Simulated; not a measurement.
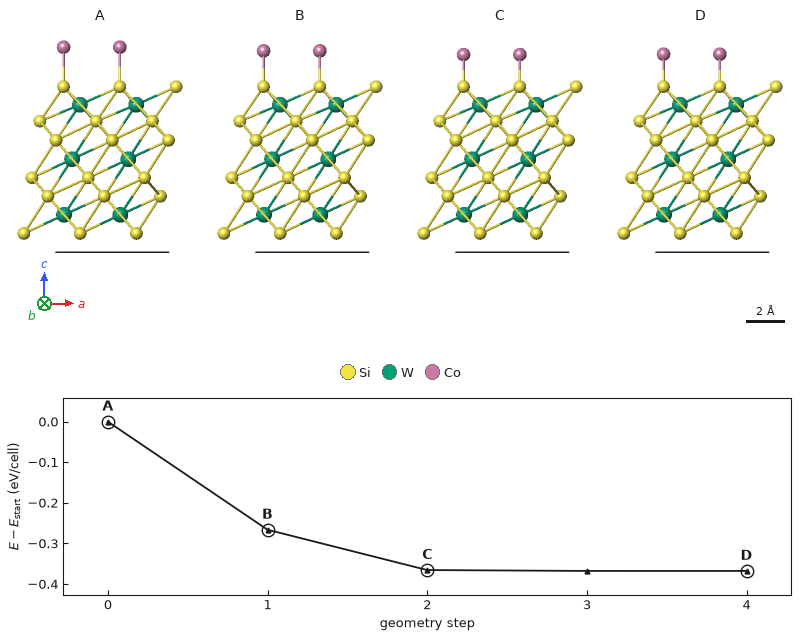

Frames of a constrained relaxation of a slab of composition CoSi6W3 (cut from the I4/mmm phase), marked on the history of the run. Style: ball-and-stick. Shown: the 2 × 2 repeat of the cell, outlined in the plane, without the vacuum, along the b axis.

Case: Co over the place (0/4, 1/4) of the surface cell, its height relaxed. The slab is the (1 0 1) face of Si2W with Co on it. 9 atoms are held fixed.

The calculation used DFT PBEsol, scalar-relativistic, plane waves, PAW.

The input:
```yaml
crystal:
  lattice:
    - [3.2024995635, 0.0, 0.0]
    - [-1.6012497817, 4.2232001595, 0.0]
    - [0.0, 0.0, 26.9092506126]
  atoms:
    - { symbol: Si, position: [0.4301706655, 0.8603413311, 0.3158765037] }
    - { symbol: W, position: [0.1437589316, 0.2875178631, 0.3527131645] }
    - { symbol: Si, position: [0.8573471976, 0.7146943951, 0.3895498253] }
    - { symbol: Si, position: [0.573929597, 0.1478591941, 0.4260013976] }
    - { symbol: W, position: [0.2864726649, 0.5728754144, 0.4627559927] }
    - { symbol: Si, position: [0.0007512549, 0.0014566059, 0.5000789032] }
    - { symbol: Si, position: [0.7148788123, 0.4290563272, 0.5379624458] }
    - { symbol: W, position: [0.4249674016, 0.8495558663, 0.5702575823] }
    - { symbol: Si, position: [0.1348209277, 0.2685091655, 0.6061027531] }
    - { symbol: Co, position: [0.1348209277, 0.5185091655, 0.6841428304], spin: 3.0 }
basis:
  ecutwfc: 420
kpoints:
  mp_grid: { grid: [10, 7, 1] }
hamiltonian:
  xc: pbesol
scf:
  occupations: { method: gaussian, width: 0.1 }
output:
  forces: true
  eigenvalues: true
  populations: true
  write_density: true
  write_potential: true
  elf: true
  volumetric_format: npy
magnetization:
  spin_polarized: true
relax:
  adjacent_minimum: "off"
  f_tol: 0.02
  max_steps: 25
  constraints: [{ sites: [0, 1, 2, 3, 4, 5, 6, 7, 8] }, { site: 9, fix: xy }]
efield:
  axis: 3
  dipole_correction: true
  ramp_width: 0.04
```

Launched with:
```bash
dft run input.yaml --threads 2 --pin off --max-ram 5120MiB --backend cpu --events-out ev --progress --plain --runs-dir out
```

> Describe the path.

The energy falls by 0.368 eV per cell of the calculation in 4 geometry steps. The largest force component left free by the constraints goes from 1.6 to 0.0001 eV/Å. Co10 moves most: 0.37 Å along the normal (−c). Si and W stay in place. The lattice vectors keep their values. Near-neighbour distances that change, for instance: Si9–Co10 2.384 → 2.065 Å. Among the angles between lasting bonds that change: W8–Si9–Co10 84.8° → 80.2°, W8–Si9–Co10 137.7° → 141.8°, Si7–Si9–Co10 114.4° → 110.3°. Cost: 5 min on 2 threads of Intel(R) Xeon(R) 6975P-C (Granite Rapids) (shared host), peak memory 1.4 GiB. From step 0 to 1: Co10 moves most (0.20 Å), energy −0.266 eV per cell of the calculation. From step 1 to 2: Co10 moves most (0.20 Å), energy −99.3 meV per cell of the calculation. From step 2 to 4: Co10 moves most (0.02 Å), energy −2.2 meV per cell of the calculation.

Limits of the set-up: the periodic images lie only 3.2 Å apart, so the values are limited by the cell's size.
